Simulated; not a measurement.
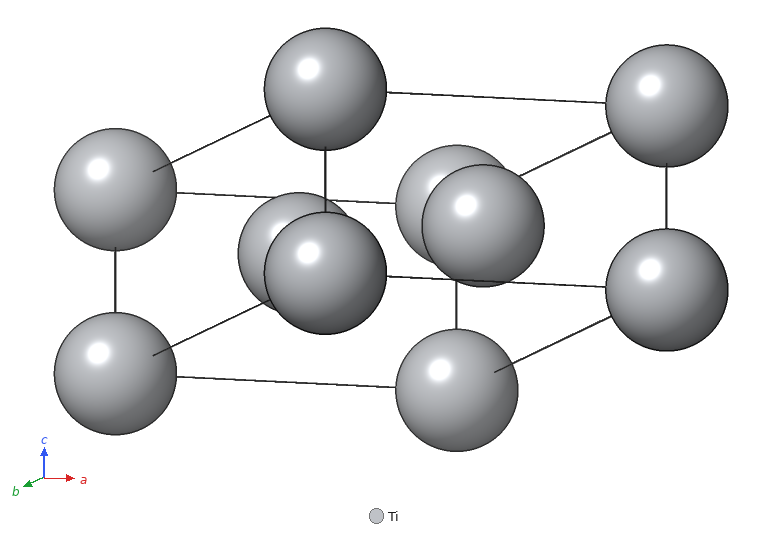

We look at a spheres-only model of the crystal from a general direction. The conventional unit cell is drawn as a box.

Ti, space group P6/mmm (No. 191), a = 4.63 Å, b = 4.63 Å, c = 2.66 Å, α = 90.00°, β = 90.00°, γ = 120.00°.

Electronic-structure method: DFT PBEsol, scalar-relativistic, plane waves, PAW. Parameters: E_cut = 420 eV, the zone sampled with 12×12×18 points, Gaussian smearing of 0.15 eV, no spin polarisation.

**Is it conducting or gapped at this level?**

No gap: in this calculation bands cross the Fermi level.

**Give the pressure and its sign.**

The computed pressure is 0.8 GPa (compressed: it would expand). The stress isn't hydrostatic: its largest component is 10.5 GPa in size.

Starting structure: a structure listed in the Materials Project. The cell was then strained or its atoms displaced on purpose. The program was used for an electronic-structure calculation on it.

The PBEsol single point behind this (3 atoms in its input) took 8.7 s (wall time) on 2 threads of AMD EPYC (Zen 3), with a peak memory of 0.46 GiB. The host was shared, so the time is rough. The program was a development build.
